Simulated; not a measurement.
# Calculations on RbScW2O8

### Relaxation

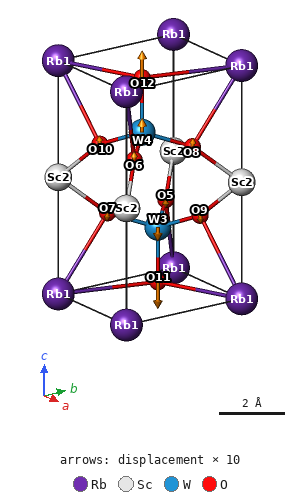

This is a relaxation of crystalline RbScW2O8 (set up in P-3m1). The starting structure is drawn; orange arrows show the displacements (the part carried along by the change of the cell is left out), magnified 10 times.

Style: ball-and-stick. Shown: the cell of the calculation, slightly off an axis.

Case: volume × 0.91, shape and atoms relaxed.

Theory: DFT PBE+U, scalar-relativistic, plane waves, PAW. Settings: plane-wave cutoff 420 eV; k-point mesh 6 × 6 × 4; occupations gaussian; smearing width 0.02 eV; U W 6.2 eV; no spin polarisation; cell relaxed at fixed volume; force threshold 0.01 eV/Å; at most 30 steps.

### What did the optimiser do to the structure, and how much energy did it gain?

The largest moves relative to the cell, 0.087 Å, are those of O11 and O12. O12 goes along +c. Largest moves by element: O 0.087 Å, W 0.047 Å. Sc and Rb stay in place. The drawn cell changes at constant volume: a = b 5.788 → 5.823 Å (+0.6 %), c 7.407 → 7.317 Å (−1.2 %). Among the contacts that change: Rb1–O10 2.966 → 2.923 Å, W3–O11 1.734 → 1.754 Å, Rb1–O11 3.345 → 3.363 Å, W3–O5 1.781 → 1.798 Å. The space group stays P-3m1 (No. 164). The energy falls by 6.5 meV per atom in 2 accepted moves (3 points after the start). Largest force component: 1.1 eV/Å at the start, 0.0093 eV/Å at the end. Pressure: 6.21 GPa at the start and 2.71 GPa at the end. The SCF was repeated once at an unchanged geometry on a basis and grid sized afresh for the cell, which shifted the energy by 0.1 meV per atom at most. Cost: 22 s on 2 threads of AMD EPYC 9R45 96-Core Processor (Zen 5), on a shared host, peak memory 0.92 GiB.

### Relaxation

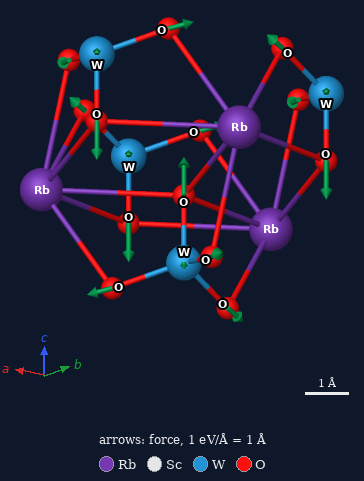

Starting geometry of solid RbScW2O8 (set up in P-3m1) with the computed forces as green arrows. Style: ball-and-stick. Shown: the atoms within 4.2 Å of the atom that moves most (axes of the cell of the calculation), from a free direction.

Case: volume × 0.97, shape and atoms relaxed.

The calculation used DFT PBE+U, scalar-relativistic, plane waves, PAW. Settings: plane-wave cutoff 420 eV; k-point mesh 6 × 6 × 4; occupations gaussian; smearing width 0.02 eV; U W 6.2 eV; no spin polarisation; cell relaxed at fixed volume; force threshold 0.01 eV/Å; at most 30 steps.

**Is this structure relaxed? If not, where do the atoms go?**

It isn't relaxed: the largest force vector, on O atoms, is 1.00 eV/Å. The final displacements follow the starting forces only in part (cosine between the two patterns 0.43). After 3 accepted moves (4 points after the start) the energy has fallen by 6.0 meV per atom. The largest force component goes from 1 to 0.0033 eV/Å. Pressure: 3.94 GPa at the start and 0.67 GPa at the end. At 1 point the geometry stayed and the basis and grid were re-selected for the new cell (energy shift of 0.1 meV per atom at most each time). The largest moves relative to the cell, 0.088 Å, are those of O atoms. Largest moves by element: O 0.088 Å, W 0.049 Å. Sc and Rb stay in place. The drawn cell changes at constant volume: a = b 5.837 → 5.874 Å (+0.6 %), c 7.762 → 7.665 Å (−1.2 %). Among the contacts that change: O–Rb 3.127 → 3.078 Å, O–W 1.735 → 1.753 Å, O–W 1.786 → 1.803 Å, O–Rb 3.388 → 3.401 Å. The space group stays P-3m1 (No. 164).

### A change

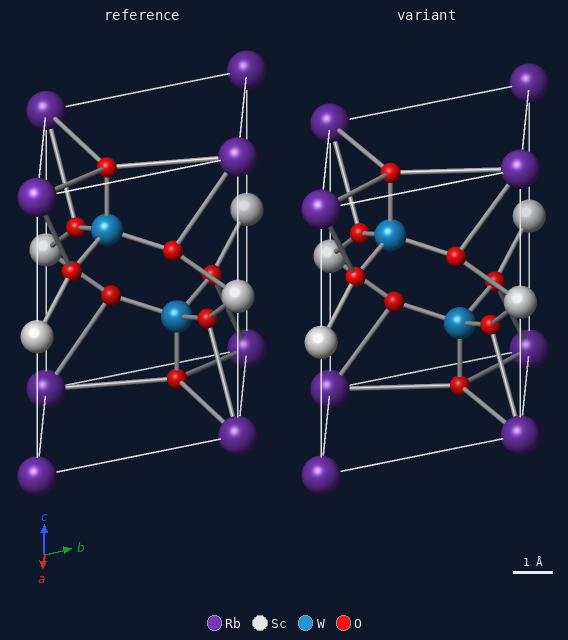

Left: a crystal of RbScW2O8 (set up in P-3m1). Right: the same structure after one change, at the same scale. A ball-and-stick model of the cell of the calculation, seen from a free direction.

Method: DFT PBE+U, scalar-relativistic, plane waves, PAW. Set-up: plane-wave cutoff 420 eV; k-point mesh 6 × 6 × 4; occupations gaussian; smearing width 0.02 eV; U W 6.2 eV; no spin polarisation.

> What was changed?

The volume is changed by −6.0 %. The cell's shape and the atoms are relaxed at that volume.

> What does the change do?

The energy rises by 4.9 meV per atom. The pressure goes from 0.0 to 1.5 GPa. The drawn cell changes as follows: a = b 5.897 → 5.850 Å (−0.8 %), c 7.841 → 7.487 Å (−4.5 %); the volume changes by −6.0 %. The largest moves relative to the cell, 0.18 Å, are those of O atoms. Largest moves by element: O 0.18 Å, W 0.10 Å. Sc and Rb stay in place. Among the bonded contacts that change: O–Rb 3.159 → 2.998 Å, O–Rb 3.423 → 3.382 Å, O–Sc 2.103 → 2.090 Å, O–W 1.805 → 1.801 Å. The space group stays P-3m1 (No. 164).
